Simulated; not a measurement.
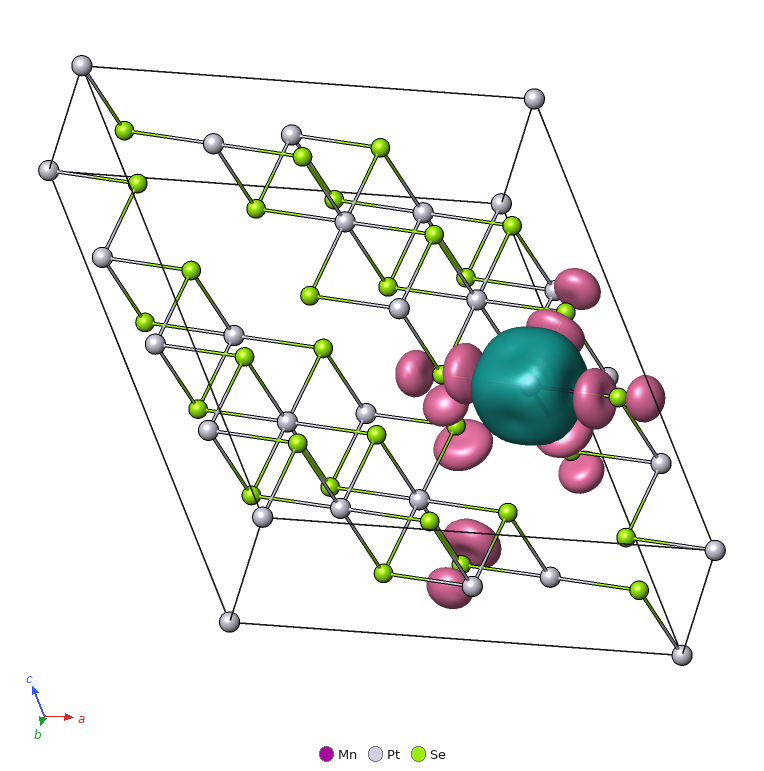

*MnPt15Se32 (cell with a defect). Isosurfaces of the spin density (up minus down) at +0.015 (teal) and −0.015 e/Å³ (pink), seen at an oblique angle. Sticks mark near contacts.*

Spin-polarised.

All numbers below come from DFT PBE, scalar-relativistic, plane waves, PAW.

In a PAW calculation such maps are meaningful between the atoms, not at the nuclei.

```
Mn Pt Se
1.0
    -7.50312   -6.49789    6.50133
     7.50312   -6.49789   -6.50133
     7.50312    6.49789    6.50133
Mn Pt Se
1 15 32
Direct
  0.75000 0.12500 0.37500
  0.50130 0.75201 0.25075
  0.75000 0.37373 0.62373
  0.50130 0.00055 0.49930
  0.25000 0.62500 0.37500
  0.75000 0.62500 0.87500
  0.99870 0.24945 0.25070
  0.49986 0.24979 0.74947
  0.25000 0.87425 0.62425
  0.75000 0.87627 0.12627
  0.99870 0.49799 0.49925
  0.49986 0.50039 0.00007
  0.25000 0.12500 0.87500
  0.00014 0.74961 0.74993
  0.25000 0.37575 0.12575
  0.00014 0.00021 0.00053
  0.06650 0.91627 0.64956
  0.81621 0.54100 0.52433
  0.06650 0.16693 0.90022
  0.81678 0.79186 0.77492
  0.56683 0.41641 0.64904
  0.06546 0.41620 0.15013
  0.31686 0.04130 0.52387
  0.81621 0.04187 0.02520
  0.56683 0.66779 0.90042
  0.06546 0.66533 0.39926
  0.31627 0.29176 0.77451
  0.81202 0.28871 0.27331
  0.56642 0.92020 0.15046
  0.31686 0.54299 0.02556
  0.56642 0.16596 0.39622
  0.31672 0.79206 0.27466
  0.68379 0.70900 0.22567
  0.43350 0.33373 0.10044
  0.68798 0.96129 0.47669
  0.43454 0.58467 0.35074
  0.18314 0.20870 0.22613
  0.68379 0.20813 0.72480
  0.93317 0.83359 0.10096
  0.43454 0.83380 0.59987
  0.18328 0.45794 0.47534
  0.68322 0.45814 0.97508
  0.93358 0.08404 0.35378
  0.43350 0.08307 0.84978
  0.18314 0.70701 0.72444
  0.93358 0.32980 0.59954
  0.18373 0.95824 0.97549
  0.93317 0.58221 0.84958
```

**Where is the spin, and how is it ordered?**

The spin density sits on Mn: +3.0 μB in one cell of 48 atoms, with smaller moments on other sites: Se (up to −0.05 μB): a single local moment. The cell of the calculation (48 atoms) carries 3.0 μB of net spin moment.

The PBE relaxation behind this (48 atoms in its input) took 3 min (wall time) on 4 threads of AMD EPYC 9R45 (Zen 5), with a peak memory of 7.3 GiB. Command: `dft run input.yaml --threads 4 --pin off --max-ram 10240MiB --backend cpu --events-out ev --progress --plain --runs-dir out`. The host was shared, so the time is rough. The program was a development build.
